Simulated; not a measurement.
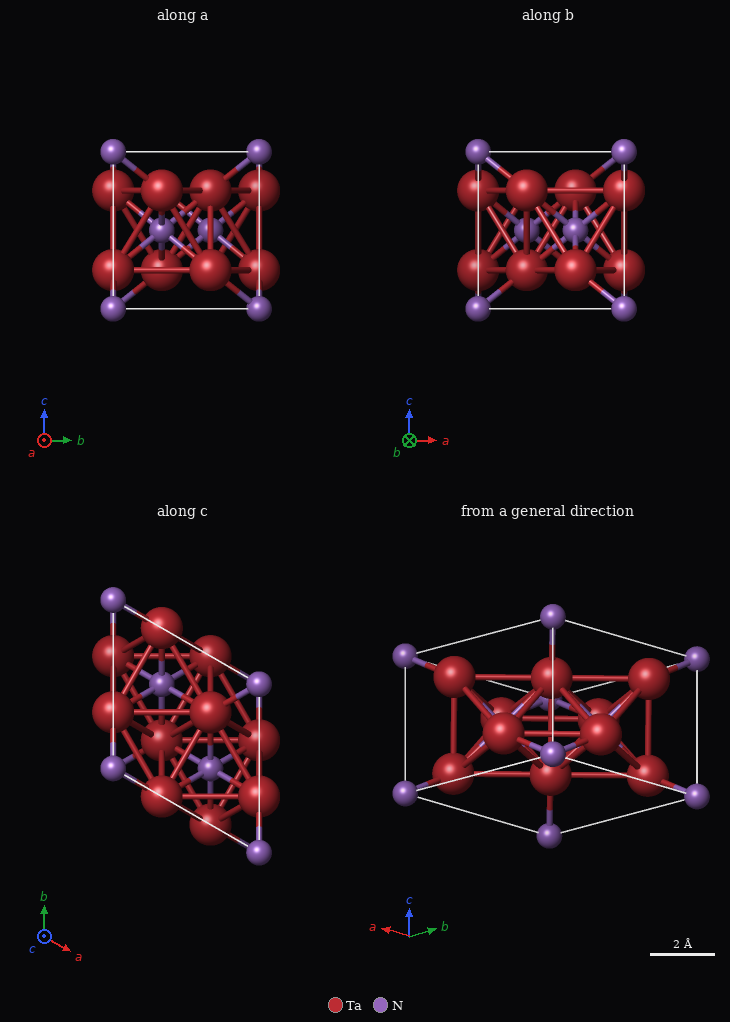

Shown here is a ball-and-stick view of the crystal, taken along the a axis, along the b axis, along the c axis and from a general direction. The conventional unit cell is outlined; an atom on or near a face, edge or corner is repeated at each equivalent position.

The box has a = 5.28 Å, b = 5.28 Å, c = 4.93 Å, α = 90.00°, β = 90.00°, γ = 120.00°.

Determine the stoichiometry.

Answer. Ta$_{2}$N. The cell holds 6 Ta, 3 N, counting shared atoms by their share.

Determine the space group.

Answer. P-31m (No. 162), with Ta on 6k, N on 2d and N on 1a.

Which atoms are bonded to N?

Answer. Six Ta in an octahedral arrangement at about 2.1 Å.

What extended units do the bonds make?

Answer. The bonds build a three-dimensional framework.

The cell started as a structure listed in the Materials Project. It was relaxed with DFT r2SCAN, scalar-relativistic, plane waves, PAW under a constraint or pressure on the cell, so some stress remains.

Cost: the run behind this (9 atoms in its input) took 5.4 min on 2 threads of Arm Neoverse V1, with a peak memory of 1.2 GiB. Command: `dft run input.yaml --threads 2 --pin off --max-ram 5120MiB --backend cpu --events-out ev --progress --plain --runs-dir out`. The host was shared with other jobs. The program was a development build.
